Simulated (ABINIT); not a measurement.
Elastic calculation, with input and output: TaN (part 1 of 2)

- system: TaN (Fm-3m, 2 atoms in the cell)
- method: Kohn-Sham DFT of a periodic cell, PBE, PseudoDojo NC SR PBE v0.5 standard, no spin polarisation (ABINIT 10.8.3)

The structure derives from a Materials Project entry.

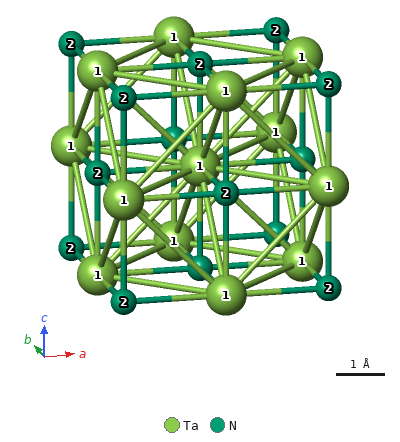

Figure 1. The structure (ball-and-stick view of the cell 4 times as large as that of the calculation, set on its symmetry axes, seen slightly off an axis; atoms are numbered from 1 in the order of the input). Near neighbours in the crystal (not all of them lie inside the picture): Ta has 6 N at 2.21 Å and 12 Ta at 3.12 Å; N has 6 Ta at 2.21 Å.

Summary:

- outcome: converged
- space group (tolerance 0.01 Å): Fm-3m (225)
- electrons treated: 18
- free energy: −2055.5665 eV
- Fermi energy of the self-consistent step: 16.109 eV
- pressure: −0.40 GPa
- largest force (length of the vector): under 0.001 eV/Å
- hardware: 4 threads of Intel Xeon (Sapphire Rapids), 64 GiB of memory available, shared host

Remarks:

The settings depart from the standard set-up of this series, which can bear on the numbers. Points of doubt noted for this run: k mesh coarse for metal response. Spin–orbit coupling is left out, which matters for Ta.

Input:
```
ndtset 2

pp_dirpath "./"
pseudos "Ta.upf, N.upf"

acell 5.9018187103 5.9018187103 5.9018187103
rprim
     0.0000000000     0.7071067812     0.7071067812
     0.7071067812     0.0000000000     0.7071067812
     0.7071067812     0.7071067812     0.0000000000
ntypat 2
znucl 73 7
natom 2
typat 1 2
chkprim 0
chksymtnons 0
tolsym 1.0e-6
xred
            1/2            1/2            1/2
            0.0            0.0            0.0

ecut 42.0
ecutsm 0.5

ngkpt 6 6 6
nshiftk 4
shiftk
     0.5000000000     0.5000000000     0.5000000000
     0.5000000000     0.0000000000     0.0000000000
     0.0000000000     0.5000000000     0.0000000000
     0.0000000000     0.0000000000     0.5000000000

ixc 11

nband 17
occopt 3
tsmear 0.05 eV

nstep 80

prteig 0
prtebands 0
prtwf 0
prtden 0
prtpot 0

kptopt1 1
tolvrs1 1.0e-15
prtwf1 1
tolwfr1 1.0e-14
nbdbuf1 4
nline1 6

rfphon2 1
rfstrs2 3
rfatpol2 1 2
rfdir2 1 1 1
getwfk2 1
kptopt2 2
nqpt2 1
qpt2 0.0 0.0 0.0
tolvrs2 1.0e-10
```

File mrgddb.in:
```
merged_DDB
TaN
2
runo_DS1_DDB
runo_DS2_DDB
```

File anaddb.abi:
```
ddb_filepath "merged_DDB"
output_file "anaddb.abo"
outdata_prefix "ana"
asr 1
chneut 0
dipdip 0
dieflag 0
enunit 0
elaflag 5
instrflag 1
eivec 1
nph1l 1
qph1l 0.0 0.0 0.0 1.0
```

Launch command:
```bash
mpirun --bind-to none -np 4 abinit run.abi > log 2>&1
mrgddb < mrgddb.in > mrgddb.log 2>&1
anaddb anaddb.abi > anaddb.log 2>&1
```

Output:
```
.Version 10.8.3 of ABINIT
 DATASET    1 : space group Fm -3 m (#225); Bravais cF (face-center cubic)
================================================================================
 Values of the parameters that define the memory need for DATASET  1.
     intxc =       0    ionmov =       0      iscf =       7    lmnmax =       8
     lnmax =       8     mgfft =      36  mpssoang =       4    mqgrid =    3001
     natom =       2  nloc_mem =       1    nspden =       1   nspinor =       1
    nsppol =       1      nsym =      48    n1xccc =    2501    ntypat =       2
    occopt =       3   xclevel =       2
       mpw =        1904          nfft =       46656          nkpt =          28
================================================================================
================================================================================

 DATASET    2 : space group Fm -3 m (#225); Bravais cF (face-center cubic)
================================================================================
 Values of the parameters that define the memory need for DATASET  2 (RF).
     intxc =       0      iscf =       7    lmnmax =       8     lnmax =       8
     mgfft =      36  mpssoang =       4    mqgrid =    3001     natom =       2
  nloc_mem =       1    nspden =       1   nspinor =       1    nsppol =       1
      nsym =      48    n1xccc =    2501    ntypat =       2    occopt =       3
   xclevel =       2
      nfft =       46656          nkpt =         432
================================================================================
================================================================================

--------------------------------------------------------------------------------
------------- Echo of variables that govern the present computation ------------
--------------------------------------------------------------------------------
 -outvars: echo values of preprocessed input variables --------
            acell      5.9018187103E+00  5.9018187103E+00  5.9018187103E+00 Bohr
              amu      1.80947900E+02  1.40067400E+01
          chkprim           0
      chksymtnons           0
             ecut      4.20000000E+01 Hartree
           ecutsm      5.00000000E-01 Hartree
           getwfk1          0
           getwfk2          1
              ixc          11
           jdtset        1    2
                       outvar_i_n : Printing only first  50 k-points.
           kptopt1          1
           kptopt2          2
         kptrlatt        6   -6    6     -6    6    6     -6   -6    6
          kptrlen      5.00785924E+01
            natom           2
            nband1         17
            nband2         17
           nbdbuf1          4
           nbdbuf2          2
           ndtset           2
            ngfft          36      36      36
             nkpt1         28
             nkpt2        432
            nline1          6
            nline2          4
             nqpt1          0
             nqpt2          1
            nstep          80
             nsym          48
           ntypat           2
                       prtocc : prtvol=0, do not print more k-points.
           occopt           3
        optdriver1          0
        optdriver2          1
           prtden           0
        prtebands           0
           prteig           0
            prtwf1          1
            prtwf2          0
           rfphon1          0
           rfphon2          1
           rfstrs1          0
           rfstrs2          3
            rprim      0.0000000000E+00  7.0710678120E-01  7.0710678120E-01
                       7.0710678120E-01  0.0000000000E+00  7.0710678120E-01
                       7.0710678120E-01  7.0710678120E-01  0.0000000000E+00
           shiftk      5.00000000E-01  5.00000000E-01  5.00000000E-01
          spgroup         225
           tolsym      1.00000000E-06
           tolvrs1     1.00000000E-15
           tolvrs2     1.00000000E-10
           tolwfr1     1.00000000E-14
           tolwfr2     0.00000000E+00
           tsmear      1.83746611E-03 Hartree
            typat      1  2
                       outvars : Printing only first  50 k-points.
           xangst      2.2083708185E+00  2.2083708185E+00  2.2083708185E+00
                       0.0000000000E+00  0.0000000000E+00  0.0000000000E+00
            xcart      4.1732160315E+00  4.1732160315E+00  4.1732160315E+00
                       0.0000000000E+00  0.0000000000E+00  0.0000000000E+00
             xred      5.0000000000E-01  5.0000000000E-01  5.0000000000E-01
                       0.0000000000E+00  0.0000000000E+00  0.0000000000E+00
            znucl       73.00000    7.00000

================================================================================

 chkinp: Checking input parameters for consistency, jdtset=   1.

 chkinp: Checking input parameters for consistency, jdtset=   2.

================================================================================
== DATASET  1 ==================================================================

--- !DatasetInfo
iteration_state: {dtset: 1, }
dimensions: {natom: 2, nkpt: 28, mband: 17, nsppol: 1, nspinor: 1, nspden: 1, mpw: 1904, }
cutoff_energies: {ecut:  42.0, pawecutdg:  -1.0, }
electrons: {nelect:   1.80000000E+01, charge:   0.00000000E+00, occopt:   3.00000000E+00, tsmear:   1.83746611E-03, }
meta: {optdriver: 0, ionmov: 0, optcell: 0, iscf: 7, paral_kgb: 0, }
...

 Exchange-correlation functional for the present dataset will be:
  GGA: Perdew-Burke-Ernzerhof functional - ixc=11
  J.P.Perdew, K.Burke, M.Ernzerhof, PRL 77, 3865 (1996)

 Real(R)+Recip(G) space primitive vectors, cartesian coordinates (Bohr,Bohr^-1):
 R(1)=  0.0000000  4.1732160  4.1732160  G(1)= -0.1198117  0.1198117  0.1198117
 R(2)=  4.1732160  0.0000000  4.1732160  G(2)=  0.1198117 -0.1198117  0.1198117
 R(3)=  4.1732160  4.1732160  0.0000000  G(3)=  0.1198117  0.1198117 -0.1198117
 Unit cell volume ucvol=  1.4535922E+02 bohr^3
 Angles (23,13,12)=  6.00000000E+01  6.00000000E+01  6.00000000E+01 degrees

 getcut: wavevector=  0.0000  0.0000  0.0000  ngfft=  36  36  36
         ecut(hartree)=     42.000   => boxcut(ratio)=   2.09087

--- Pseudopotential description ------------------------------------------------
- pspini: atom type   1  psp file is ./Ta.upf
  73.00000  13.00000  171031                  znucl, zion, pspdat
12 -101130 3 -1 1450                          pspcod,pspxc,lmax,lloc,mmax
     nproj     2     2     2     2

- pspini: atom type   2  psp file is ./N.upf
   7.00000   5.00000  171031                  znucl, zion, pspdat
12 -101130 1 -1 1058                          pspcod,pspxc,lmax,lloc,mmax
     nproj     2     2     0     0

   4.84126662E+02                                ecore*ucvol(ha*bohr**3)
--------------------------------------------------------------------------------

================================================================================

--- !BeginCycle
iteration_state: {dtset: 1, }
solver: {iscf: 7, nstep: 80, nline: 6, wfoptalg: 0, }
tolerances: {tolwfr: 1.00E-14, tolvrs: 1.00E-15, }
...

     iter   Etot(hartree)      deltaE(h)  residm     vres2
 ETOT  1  -75.367666474854    -7.537E+01 6.784E-02 8.055E+02
 ETOT  2  -75.244325521372     1.233E-01 1.994E-05 1.516E+03
 ETOT  3  -75.539540262443    -2.952E-01 5.779E-03 5.745E+00
 ETOT  4  -75.540666370432    -1.126E-03 1.769E-05 4.137E-02
 ETOT  5  -75.540675350850    -8.980E-06 3.776E-07 5.837E-03
 ETOT  6  -75.540676081843    -7.310E-07 3.456E-08 4.953E-05
 ETOT  7  -75.540676090114    -8.271E-09 3.745E-10 4.126E-07
 ETOT  8  -75.540676090165    -5.043E-11 1.970E-12 3.359E-09
 ETOT  9  -75.540676090164     9.379E-13 1.352E-14 3.394E-12
 ETOT 10  -75.540676090164     9.948E-14 8.650E-15 6.175E-14
 ETOT 11  -75.540676090164    -6.253E-13 8.639E-15 9.360E-16

 At SCF step   11  max residual=  8.64E-15 < tolwfr=  1.00E-14 AND vres2   =  9.36E-16 < tolvrs=  1.00E-15 =>converged.

 Cartesian components of stress tensor (hartree/bohr^3)
  sigma(1 1)=  1.36813257E-05  sigma(3 2)=  0.00000000E+00
  sigma(2 2)=  1.36813257E-05  sigma(3 1)=  0.00000000E+00
  sigma(3 3)=  1.36813257E-05  sigma(2 1)=  0.00000000E+00

--- !ResultsGS
iteration_state: {dtset: 1, }
comment   : Summary of ground state results
lattice_vectors:
- [  0.0000000,   4.1732160,   4.1732160, ]
- [  4.1732160,   0.0000000,   4.1732160, ]
- [  4.1732160,   4.1732160,   0.0000000, ]
lattice_lengths: [   5.90182,    5.90182,    5.90182, ]
lattice_angles: [ 60.000,  60.000,  60.000, ] # degrees, (23, 13, 12)
lattice_volume:   1.4535922E+02
convergence: {deltae: -6.253E-13, res2:  9.360E-16, residm:  8.639E-15, diffor: null, }
etotal    :  -7.55406761E+01
entropy   :   0.00000000E+00
fermie    :   5.91990192E-01
cartesian_stress_tensor: # hartree/bohr^3
- [  1.36813257E-05,   0.00000000E+00,   0.00000000E+00, ]
- [  0.00000000E+00,   1.36813257E-05,   0.00000000E+00, ]
- [  0.00000000E+00,   0.00000000E+00,   1.36813257E-05, ]
pressure_GPa:  -4.0252E-01
xred      :
- [  5.0000E-01,   5.0000E-01,   5.0000E-01, Ta]
- [  0.0000E+00,   0.0000E+00,   0.0000E+00,  N]
cartesian_forces: # hartree/bohr
- [ -0.00000000E+00,  -0.00000000E+00,  -0.00000000E+00, ]
- [ -0.00000000E+00,  -0.00000000E+00,  -0.00000000E+00, ]
force_length_stats: {min:   0.00000000E+00, max:   0.00000000E+00, mean:   0.00000000E+00, }
...

 Integrated electronic density in atomic spheres:
 ------------------------------------------------
 Atom  Sphere_radius  Integrated_density
    1        2.00000          9.26332546
    2        2.00000          5.33791232
================================================================================

 ----iterations are completed or convergence reached----

 Mean square residual over all n,k,spin=   15.751E-16; max=  86.391E-16
 reduced coordinates (array xred) for    2 atoms
       0.500000000000      0.500000000000      0.500000000000
       0.000000000000      0.000000000000      0.000000000000
 rms dE/dt=  0.0000E+00; max dE/dt=  0.0000E+00; dE/dt below (all hartree)
    1       0.000000000000      0.000000000000      0.000000000000
    2       0.000000000000      0.000000000000      0.000000000000

 cartesian coordinates (angstrom) at end:
    1      2.20837081852877     2.20837081852877     2.20837081852877
    2      0.00000000000000     0.00000000000000     0.00000000000000

 cartesian forces (hartree/bohr) at end:
    1     -0.00000000000000    -0.00000000000000    -0.00000000000000
    2     -0.00000000000000    -0.00000000000000    -0.00000000000000
 frms,max,avg= 0.0000000E+00 0.0000000E+00   0.000E+00  0.000E+00  0.000E+00 h/b

 cartesian forces (eV/Angstrom) at end:
    1     -0.00000000000000    -0.00000000000000    -0.00000000000000
    2     -0.00000000000000    -0.00000000000000    -0.00000000000000
 frms,max,avg= 0.0000000E+00 0.0000000E+00   0.000E+00  0.000E+00  0.000E+00 e/A
 length scales=  5.901818710300  5.901818710300  5.901818710300 bohr
              =  3.123107962253  3.123107962253  3.123107962253 angstroms
 Fermi (or HOMO) energy (hartree) =   0.59199   Average Vxc (hartree)=  -0.50713
 Eigenvalues (hartree) for nkpt=  28  k points:
 kpt#   1, nband= 17, wtk=  0.02778, kpt= -0.0833 -0.1667  0.0000 (reduced coord)
  -1.96003   -0.72508   -0.72026   -0.71981   -0.07219    0.36550    0.41376    0.42003
   0.51076    0.56961    0.56963    0.63213    0.65905    0.73469    0.99546    1.29479
   1.32138
      occupation numbers for kpt#   1
   2.00000    2.00000    2.00000    2.00000    2.00000    2.00000    2.00000    2.00000
   2.00000    1.99999    1.99999    0.00000    0.00000    0.00000    0.00000    0.00000
   0.00000
 prteigrs : prtvol=0 or 1, do not print more k-points.

--- !EnergyTerms
iteration_state     : {dtset: 1, }
comment             : Components of total free energy in Hartree
kinetic             :  2.43211363353242E+01
hartree             :  7.60573667791006E+00
xc                  : -1.79226471526676E+01
Ewald energy        : -6.17706170513045E+01
psp_core            :  3.33055341936643E+00
local_psp           : -3.47580274825963E+01
non_local_psp       :  3.65349738403103E+00
internal            : -7.55403678699367E+01
'-kT*entropy'       : -3.08220227679665E-04
total_energy        : -7.55406760901644E+01
total_energy_eV     : -2.05556651437201E+03
band_energy         : -5.24865838197165E+00
...

 Cartesian components of stress tensor (hartree/bohr^3)
  sigma(1 1)=  1.36813257E-05  sigma(3 2)=  0.00000000E+00
  sigma(2 2)=  1.36813257E-05  sigma(3 1)=  0.00000000E+00
  sigma(3 3)=  1.36813257E-05  sigma(2 1)=  0.00000000E+00

-Cartesian components of stress tensor (GPa)         [Pressure= -4.0252E-01 GPa]
- sigma(1 1)=  4.02518500E-01  sigma(3 2)=  0.00000000E+00
- sigma(2 2)=  4.02518500E-01  sigma(3 1)=  0.00000000E+00
- sigma(3 3)=  4.02518500E-01  sigma(2 1)=  0.00000000E+00

================================================================================
== DATASET  2 ==================================================================

--- !DatasetInfo
iteration_state: {dtset: 2, }
dimensions: {natom: 2, nkpt: 432, mband: 17, nsppol: 1, nspinor: 1, nspden: 1, mpw: 1904, }
cutoff_energies: {ecut:  42.0, pawecutdg:  -1.0, }
electrons: {nelect:   1.80000000E+01, charge:   0.00000000E+00, occopt:   3.00000000E+00, tsmear:   1.83746611E-03, }
meta: {optdriver: 1, rfphon: 1, rfstrs: 3, }
...

 mkfilename : getwfk/=0, take file _WFK from output of DATASET   1.

 Exchange-correlation functional for the present dataset will be:
  GGA: Perdew-Burke-Ernzerhof functional - ixc=11
  J.P.Perdew, K.Burke, M.Ernzerhof, PRL 77, 3865 (1996)

 Real(R)+Recip(G) space primitive vectors, cartesian coordinates (Bohr,Bohr^-1):
 R(1)=  0.0000000  4.1732160  4.1732160  G(1)= -0.1198117  0.1198117  0.1198117
 R(2)=  4.1732160  0.0000000  4.1732160  G(2)=  0.1198117 -0.1198117  0.1198117
 R(3)=  4.1732160  4.1732160  0.0000000  G(3)=  0.1198117  0.1198117 -0.1198117
 Unit cell volume ucvol=  1.4535922E+02 bohr^3
 Angles (23,13,12)=  6.00000000E+01  6.00000000E+01  6.00000000E+01 degrees
 setup1 : take into account q-point for computing boxcut.

 getcut: wavevector=  0.0000  0.0000  0.0000  ngfft=  36  36  36
         ecut(hartree)=     42.000   => boxcut(ratio)=   2.09087
--------------------------------------------------------------------------------

 symkchk : k-point set has full space-group symmetry.

 ==>  initialize data related to q vector <==
```
